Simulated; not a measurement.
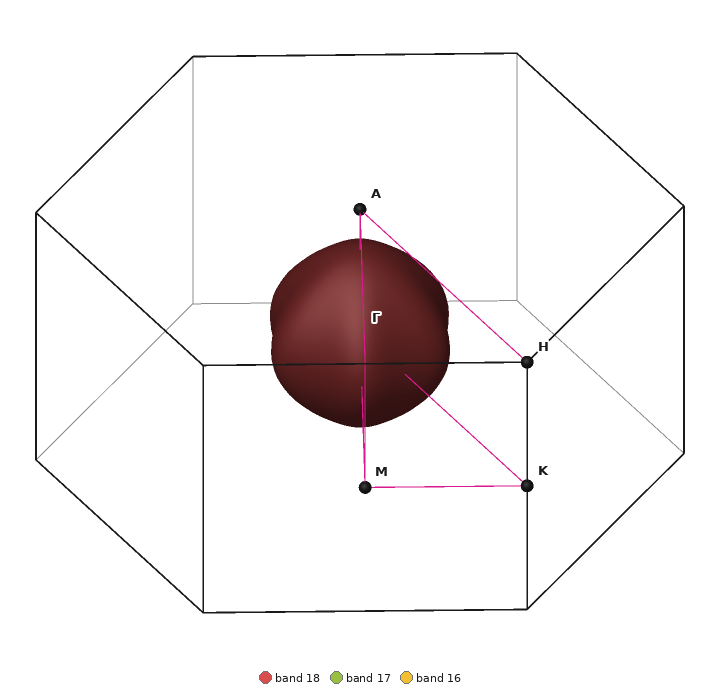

Constant-energy surfaces of InP (space group P6_3mc, No. 186), 0.30 eV below the valence-band maximum (one colour a band).

The calculation used DFT PBE, scalar-relativistic, plane waves, PAW; levels and slopes on a dense k mesh at the converged density. No spin polarisation. The levels come from a k mesh of 30×30×16 points. Unrelaxed database geometry. The cell comes from a database of computed structures, not from a measurement.

Masses come from a second pass at points close to the extrema; at the energies drawn a band may no longer be parabolic.

### Describe the band extrema that these surfaces surround.

Band 18 forms the valence edge; band 17 meets it there and band 16 begins 0.10 eV lower (at Γ). Within this energy: one maximum at Γ, two bands meeting there, with masses of 0.055 and 1.07 mₑ along x, 0.055 and 1.08 mₑ along y and 1.05 mₑ along z.

Where one band's surface lies inside another's, the outer one hides all or part of it.

Spin-orbit coupling, left out here, can change the gap, its kind, the place of the band edges and the masses, since the compound holds In.

Timing: the run behind this (4 atoms in its input) took 2.7 min on one thread of Arm Neoverse V2, with a peak memory of 1.1 GiB. The command was `dft run input.yaml --threads 1 --pin off --max-ram 3072MiB --backend cpu --events-out ev --progress --plain --runs-dir out`. The host was shared, and the program was a development build.
